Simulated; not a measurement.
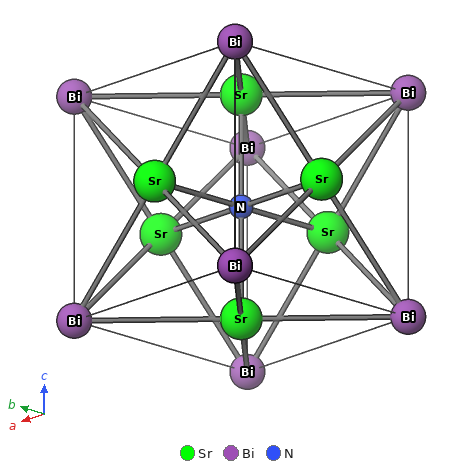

The figure gives a ball-and-stick picture of the atoms, viewed from a general direction. Lines trace the edges of the conventional unit cell.

### What is the formula unit?

Sr3BiN. The cell holds 3 Sr, 1 Bi, 1 N, counting shared atoms by their share.

### Which Bravais lattice does it have?

Primitive cubic.

### Structure type?

Cubic antiperovskite.

### To which atoms is each N bonded?

Each N has six Sr in an octahedral arrangement.

### What is the topology of the bonding, in broad terms?

The bonds build a three-dimensional framework.

It goes back to a structure listed in the Materials Project. What is shown is the relaxed result from the program, DFT, PBEsol, plane waves, PAW.

The PBEsol relaxation behind this (5 atoms in its input) needed 2.8 s (wall time) on 4 threads of Intel Xeon Platinum 8488C (Sapphire Rapids), with a peak memory of 0.5 GiB. The host was shared with other jobs. The program was a development build.
